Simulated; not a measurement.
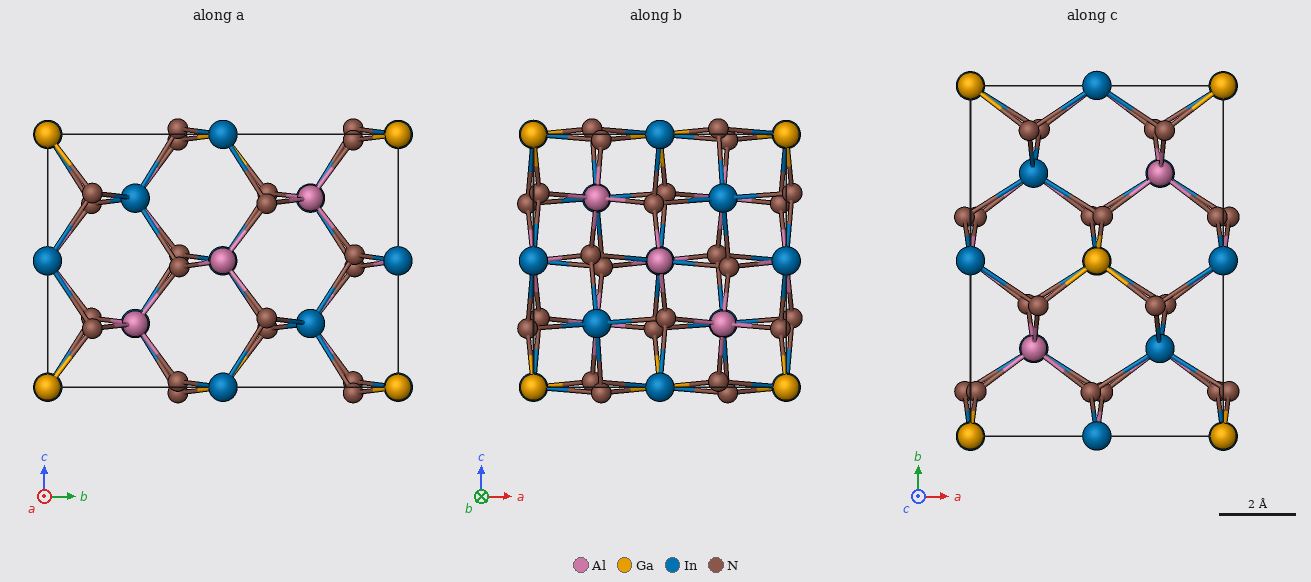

Structure drawing (ball-and-stick), viewed along the a axis, along the b axis and along the c axis. Thin lines show the conventional unit cell, with boundary atoms drawn in all their periodic places.

The bonds drawn are Al–N up to 2.39 Å, Ga–N up to 2.51 Å, In–N up to 2.72 Å (cut-off distances).

The composition is Al3In4GaN8.

What does the coordination shell of In look like?

Answer. Each In has four N in a distorted tetrahedral arrangement at about 2.1 Å.

What is the topology of the bonding, in broad terms?

Answer. The bonds build a three-dimensional framework.

Source of the structure: a structure listed in the Materials Project, with elements exchanged, so it need not be a known form of the compound. What is shown is the relaxed result from DFT PBEsol, scalar-relativistic, plane waves, PAW.

Run time: the PBEsol cell relaxation behind this (16 atoms in its input) needed 3.8 min of wall time on 2 threads of Intel Xeon 6975P-C (Granite Rapids), with a peak memory of 1.4 GiB. The host was shared with other jobs. The program was a development build.
